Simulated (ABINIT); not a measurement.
Electronic-structure run of BaZrO₃ (part 1 of 4)

- system: BaZrO₃ (5 atoms in the cell)
- method: Kohn-Sham DFT of a periodic cell, HCTH407, JTH PAW PBE v2.0, no spin polarisation (ABINIT 10.8.3)

The structure derives from an entry of the Crystallography Open Database.

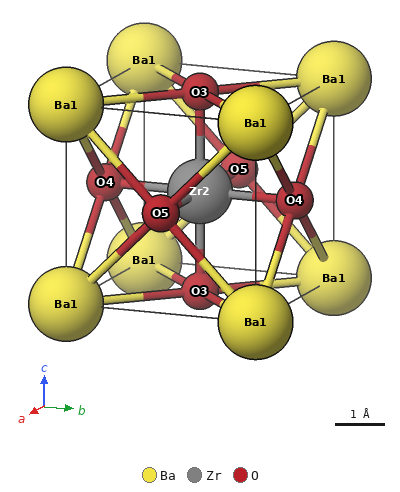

*The structure (ball-and-stick view of the cell of the calculation, seen slightly off an axis; atoms are numbered from 1 in the order of the input).*

### The input
```
ndtset 2

pp_dirpath "./"
pseudos "Ba.GGA_PBE-JTH.xml, Zr.GGA_PBE-JTH.xml, O.GGA_PBE-JTH.xml"

acell 3*1.0
rprim
     7.9204846952     0.0000000000     0.0000000000
     0.0000000000     7.9204846952     0.0000000000
     0.0000000000     0.0000000000     7.9204846952
ntypat 3
znucl 56 40 8
natom 5
typat 1 2 3 3 3
xred
     0.0000000000     0.0000000000     0.0000000000
     0.5000000000     0.5000000000     0.5000000000
     0.5000000000     0.5000000000     0.0000000000
     0.5000000000     0.0000000000     0.5000000000
     0.0000000000     0.5000000000     0.5000000000

ecut 23.0
pawecutdg 45.0

ixc 27

occopt 3
tsmear 0.00183747

nstep 100

iomode 3
prtwf 0
prteig 0
prtebands 0
prtden1 1

kptopt1 1
ngkpt1 6 6 6
nshiftk1 1
shiftk1 0.0 0.0 0.0
nband1 24
tolvrs1 1.0e-9

iscf2 -2
getden2 1
nband2 28
nbdbuf2 2
tolwfr2 1.0e-12
kptopt2 -5
ndivsm2 5
prteig2 1
kptbounds2
     0.0000000000     0.0000000000     0.0000000000
     0.0000000000     0.5000000000     0.0000000000
     0.5000000000     0.5000000000     0.0000000000
     0.0000000000     0.0000000000     0.0000000000
     0.5000000000     0.5000000000     0.5000000000
     0.0000000000     0.5000000000     0.0000000000
```

Hardware: 1 thread of Arm Neoverse V2, 24 GiB of memory available, shared host.

Run as:
```bash
abinit run.abi > log 2>&1
```

### Output
```
.Version 10.8.3 of ABINIT
 DATASET    1 : space group Pm -3 m (#221); Bravais cP (primitive cubic)
================================================================================
 Values of the parameters that define the memory need for DATASET  1.
     intxc =       0    ionmov =       0      iscf =       7    lmnmax =      18
     lnmax =       6     mgfft =      36  mpssoang =       3    mqgrid =    3001
     natom =       5  nloc_mem =       2    nspden =       1   nspinor =       1
    nsppol =       1      nsym =      48    n1xccc =       1    ntypat =       3
    occopt =       3   xclevel =       2
       mpw =        2632          nfft =       46656          nkpt =          20
 PAW method is used; the additional fine FFT grid is defined by:
   mgfftf=        48    nfftf =    110592
================================================================================
================================================================================

 DATASET    2 : space group Pm -3 m (#221); Bravais cP (primitive cubic)
================================================================================
 Values of the parameters that define the memory need for DATASET  2.
     intxc =       0    ionmov =       0      iscf =      -2    lmnmax =      18
     lnmax =       6     mgfft =      36  mpssoang =       3    mqgrid =    3001
     natom =       5  nloc_mem =       2    nspden =       1   nspinor =       1
    nsppol =       1      nsym =      48    n1xccc =       1    ntypat =       3
    occopt =       3   xclevel =       2
       mpw =        2641          nfft =       46656          nkpt =          34
 PAW method is used; the additional fine FFT grid is defined by:
   mgfftf=        48    nfftf =    110592
================================================================================
================================================================================

--------------------------------------------------------------------------------
------------- Echo of variables that govern the present computation ------------
--------------------------------------------------------------------------------
 -outvars: echo values of preprocessed input variables --------
            acell      1.0000000000E+00  1.0000000000E+00  1.0000000000E+00 Bohr
              amu      1.37327000E+02  9.12240000E+01  1.59994000E+01
             ecut      2.30000000E+01 Hartree
           getden1          0
           getden2          1
             iscf1          7
             iscf2         -2
              ixc          27
           jdtset        1    2
           kptopt1          1
           kptopt2         -5
         kptrlatt        6    0    0      0    6    0      0    0    6
          kptrlen1     4.75229082E+01
          kptrlen2     3.00000000E+01
            natom           5
            nband1         24
            nband2         28
           nbdbuf1          0
           nbdbuf2          2
           ndtset           2
           ndivsm1          0
           ndivsm2          5
            ngfft          36      36      36
          ngfftdg          48      48      48
             nkpt1         20
             nkpt2         34
            nstep         100
             nsym          48
           ntypat           3
           occopt           3
        pawecutdg      4.50000000E+01 Hartree
         pawxcdev           0
        prtebands           0
           prteig1          0
           prteig2          1
            prtwf           0
            rprim      7.9204846952E+00  0.0000000000E+00  0.0000000000E+00
                       0.0000000000E+00  7.9204846952E+00  0.0000000000E+00
                       0.0000000000E+00  0.0000000000E+00  7.9204846952E+00
           shiftk1     0.00000000E+00  0.00000000E+00  0.00000000E+00
           shiftk2     5.00000000E-01  5.00000000E-01  5.00000000E-01
          spgroup         221
           tolvrs1     1.00000000E-09
           tolvrs2     0.00000000E+00
           tolwfr1     0.00000000E+00
           tolwfr2     1.00000000E-12
           tsmear      1.83747000E-03 Hartree
            typat      1  2  3  3  3
           useylm           1
           xangst      0.0000000000E+00  0.0000000000E+00  0.0000000000E+00
                       2.0956699986E+00  2.0956699986E+00  2.0956699986E+00
                       2.0956699986E+00  2.0956699986E+00  0.0000000000E+00
                       2.0956699986E+00  0.0000000000E+00  2.0956699986E+00
                       0.0000000000E+00  2.0956699986E+00  2.0956699986E+00
            xcart      0.0000000000E+00  0.0000000000E+00  0.0000000000E+00
                       3.9602423476E+00  3.9602423476E+00  3.9602423476E+00
                       3.9602423476E+00  3.9602423476E+00  0.0000000000E+00
                       3.9602423476E+00  0.0000000000E+00  3.9602423476E+00
                       0.0000000000E+00  3.9602423476E+00  3.9602423476E+00
             xred      0.0000000000E+00  0.0000000000E+00  0.0000000000E+00
                       5.0000000000E-01  5.0000000000E-01  5.0000000000E-01
                       5.0000000000E-01  5.0000000000E-01  0.0000000000E+00
                       5.0000000000E-01  0.0000000000E+00  5.0000000000E-01
                       0.0000000000E+00  5.0000000000E-01  5.0000000000E-01
            znucl       56.00000   40.00000    8.00000

================================================================================

 chkinp: Checking input parameters for consistency, jdtset=   1.

 chkinp: Checking input parameters for consistency, jdtset=   2.

================================================================================
== DATASET  1 ==================================================================

--- !DatasetInfo
iteration_state: {dtset: 1, }
dimensions: {natom: 5, nkpt: 20, mband: 24, nsppol: 1, nspinor: 1, nspden: 1, mpw: 2632, }
cutoff_energies: {ecut:  23.0, pawecutdg:  45.0, }
electrons: {nelect:   4.00000000E+01, charge:   0.00000000E+00, occopt:   3.00000000E+00, tsmear:   1.83747000E-03, }
meta: {optdriver: 0, ionmov: 0, optcell: 0, iscf: 7, paral_kgb: 0, }
...

 Exchange-correlation functional for the present dataset will be:
  GGA: HCTH407 functional - ixc=27
  A.D. Boese, and N.C. Handy, JCP 114, 5497 (2001)

 Real(R)+Recip(G) space primitive vectors, cartesian coordinates (Bohr,Bohr^-1):
 R(1)=  7.9204847  0.0000000  0.0000000  G(1)=  0.1262549  0.0000000  0.0000000
 R(2)=  0.0000000  7.9204847  0.0000000  G(2)=  0.0000000  0.1262549  0.0000000
 R(3)=  0.0000000  0.0000000  7.9204847  G(3)=  0.0000000  0.0000000  0.1262549
 Unit cell volume ucvol=  4.9688430E+02 bohr^3
 Angles (23,13,12)=  9.00000000E+01  9.00000000E+01  9.00000000E+01 degrees

 Coarse grid specifications (used for wave-functions):

 getcut: wavevector=  0.0000  0.0000  0.0000  ngfft=  36  36  36
         ecut(hartree)=     23.000   => boxcut(ratio)=   2.10534

 Fine grid specifications (used for densities):

 getcut: wavevector=  0.0000  0.0000  0.0000  ngfft=  48  48  48
         ecut(hartree)=     45.000   => boxcut(ratio)=   2.00686

--- Pseudopotential description ------------------------------------------------
- pspini: atom type   1  psp file is ./Ba.GGA_PBE-JTH.xml
 Pseudopotential format is: paw10
 basis_size (lnmax)=  6 (lmn_size= 18), orbitals=   0   0   1   1   2   2
 Spheres core radius: rc_sph= 2.31518568
 Shapefunction is SIN type: shapef(r)=[sin(pi*r/rshp)/(pi*r/rshp)]**2
 Radius for shape functions =  1.90897922
 Compensation charge density is not taken into account in XC energy/potential

- pspini: atom type   2  psp file is ./Zr.GGA_PBE-JTH.xml
 Pseudopotential format is: paw10
 basis_size (lnmax)=  6 (lmn_size= 18), orbitals=   0   0   1   1   2   2
 Spheres core radius: rc_sph= 2.22030268
 Shapefunction is BESSEL type: shapef(r,l)=aa(1,l)*jl(q(1,l)*r)+aa(2,l)*jl(q(2,l)*r)
 Radius for shape functions =  2.22030268
 Compensation charge density is not taken into account in XC energy/potential

- pspini: atom type   3  psp file is ./O.GGA_PBE-JTH.xml
 Pseudopotential format is: paw10
 basis_size (lnmax)=  4 (lmn_size=  8), orbitals=   0   0   1   1
 Spheres core radius: rc_sph= 1.41465230
 Shapefunction is SIN type: shapef(r)=[sin(pi*r/rshp)/(pi*r/rshp)]**2
 Radius for shape functions =  1.20231231
 Compensation charge density is not taken into account in XC energy/potential

   3.64246004E+03                                ecore*ucvol(ha*bohr**3)
--------------------------------------------------------------------------------

================================================================================

--- !BeginCycle
iteration_state: {dtset: 1, }
solver: {iscf: 7, nstep: 100, nline: 4, wfoptalg: 10, }
tolerances: {tolvrs: 1.00E-09, }
...

     iter   Etot(hartree)      deltaE(h)  residm     vres2
 ETOT  1  -121.83345024438    -1.218E+02 1.625E-01 3.029E+03
 ETOT  2  -122.22251932539    -3.891E-01 1.981E-02 1.164E+03
 ETOT  3  -122.48822377329    -2.657E-01 5.437E-03 2.001E+02
 ETOT  4  -122.51383207661    -2.561E-02 2.610E-03 1.728E+01
 ETOT  5  -122.51409928091    -2.672E-04 9.879E-04 2.343E+00
 ETOT  6  -122.51417735960    -7.808E-05 4.782E-04 5.246E-01
 ETOT  7  -122.51419710631    -1.975E-05 3.846E-04 3.467E-02
 ETOT  8  -122.51419807443    -9.681E-07 2.372E-04 5.170E-03
 ETOT  9  -122.51419818414    -1.097E-07 1.853E-04 5.399E-04
 ETOT 10  -122.51419819893    -1.480E-08 1.398E-04 6.879E-05
 ETOT 11  -122.51419819952    -5.836E-10 1.697E-04 7.258E-06
 ETOT 12  -122.51419819953    -1.246E-11 1.338E-04 7.288E-07
 ETOT 13  -122.51419819952     1.369E-11 1.456E-04 7.592E-08
 ETOT 14  -122.51419819953    -9.052E-12 1.154E-04 8.501E-09
 ETOT 15  -122.51419819953    -2.942E-12 1.196E-04 7.521E-10

 At SCF step   15       vres2   =  7.52E-10 < tolvrs=  1.00E-09 =>converged.

 Cartesian components of stress tensor (hartree/bohr^3)
  sigma(1 1)= -1.90824498E-04  sigma(3 2)=  0.00000000E+00
  sigma(2 2)= -1.90824498E-04  sigma(3 1)=  0.00000000E+00
  sigma(3 3)= -1.90824498E-04  sigma(2 1)=  0.00000000E+00

--- !ResultsGS
iteration_state: {dtset: 1, }
comment   : Summary of ground state results
lattice_vectors:
- [  7.9204847,   0.0000000,   0.0000000, ]
- [  0.0000000,   7.9204847,   0.0000000, ]
- [  0.0000000,   0.0000000,   7.9204847, ]
lattice_lengths: [   7.92048,    7.92048,    7.92048, ]
lattice_angles: [ 90.000,  90.000,  90.000, ] # degrees, (23, 13, 12)
lattice_volume:   4.9688430E+02
convergence: {deltae: -2.942E-12, res2:  7.521E-10, residm:  1.196E-04, diffor: null, }
etotal    :  -1.22514198E+02
entropy   :   0.00000000E+00
fermie    :   2.36855606E-01
cartesian_stress_tensor: # hartree/bohr^3
- [ -1.90824498E-04,   0.00000000E+00,   0.00000000E+00, ]
- [  0.00000000E+00,  -1.90824498E-04,   0.00000000E+00, ]
- [  0.00000000E+00,   0.00000000E+00,  -1.90824498E-04, ]
pressure_GPa:   5.6143E+00
xred      :
- [  0.0000E+00,   0.0000E+00,   0.0000E+00, Ba]
- [  5.0000E-01,   5.0000E-01,   5.0000E-01, Zr]
- [  5.0000E-01,   5.0000E-01,   0.0000E+00,  O]
- [  5.0000E-01,   0.0000E+00,   5.0000E-01,  O]
- [  0.0000E+00,   5.0000E-01,   5.0000E-01,  O]
cartesian_forces: # hartree/bohr
- [ -0.00000000E+00,  -0.00000000E+00,  -0.00000000E+00, ]
- [ -0.00000000E+00,  -0.00000000E+00,  -0.00000000E+00, ]
- [ -0.00000000E+00,  -0.00000000E+00,  -0.00000000E+00, ]
- [ -0.00000000E+00,  -0.00000000E+00,  -0.00000000E+00, ]
- [ -0.00000000E+00,  -0.00000000E+00,  -0.00000000E+00, ]
force_length_stats: {min:   0.00000000E+00, max:   0.00000000E+00, mean:   0.00000000E+00, }
...

 Integrated electronic density in atomic spheres:
 ------------------------------------------------
 Atom  Sphere_radius  Integrated_density
    1        2.31519          6.56783083
    2        2.22030          9.03388871
    3        1.41465          4.58698580
    4        1.41465          4.58698580
    5        1.41465          4.58698580

================================================================================

 ----iterations are completed or convergence reached----

 Mean square residual over all n,k,spin=   71.391E-08; max=  11.958E-05
 reduced coordinates (array xred) for    5 atoms
       0.000000000000      0.000000000000      0.000000000000
       0.500000000000      0.500000000000      0.500000000000
       0.500000000000      0.500000000000      0.000000000000
       0.500000000000      0.000000000000      0.500000000000
       0.000000000000      0.500000000000      0.500000000000
 rms dE/dt=  0.0000E+00; max dE/dt=  0.0000E+00; dE/dt below (all hartree)
    1       0.000000000000      0.000000000000      0.000000000000
    2       0.000000000000      0.000000000000      0.000000000000
    3       0.000000000000      0.000000000000      0.000000000000
    4       0.000000000000      0.000000000000      0.000000000000
    5       0.000000000000      0.000000000000      0.000000000000

 cartesian coordinates (angstrom) at end:
    1      0.00000000000000     0.00000000000000     0.00000000000000
    2      2.09566999858119     2.09566999858119     2.09566999858119
    3      2.09566999858119     2.09566999858119     0.00000000000000
    4      2.09566999858119     0.00000000000000     2.09566999858119
    5      0.00000000000000     2.09566999858119     2.09566999858119

 cartesian forces (hartree/bohr) at end:
    1     -0.00000000000000    -0.00000000000000    -0.00000000000000
    2     -0.00000000000000    -0.00000000000000    -0.00000000000000
    3     -0.00000000000000    -0.00000000000000    -0.00000000000000
    4     -0.00000000000000    -0.00000000000000    -0.00000000000000
    5     -0.00000000000000    -0.00000000000000    -0.00000000000000
 frms,max,avg= 0.0000000E+00 0.0000000E+00   0.000E+00  0.000E+00  0.000E+00 h/b
```

Time and hardware: the HCTH407 band structure behind this (5 atoms in its input) took 1.9 min of wall time on one thread of Arm Neoverse V2. The machine was shared with other jobs.
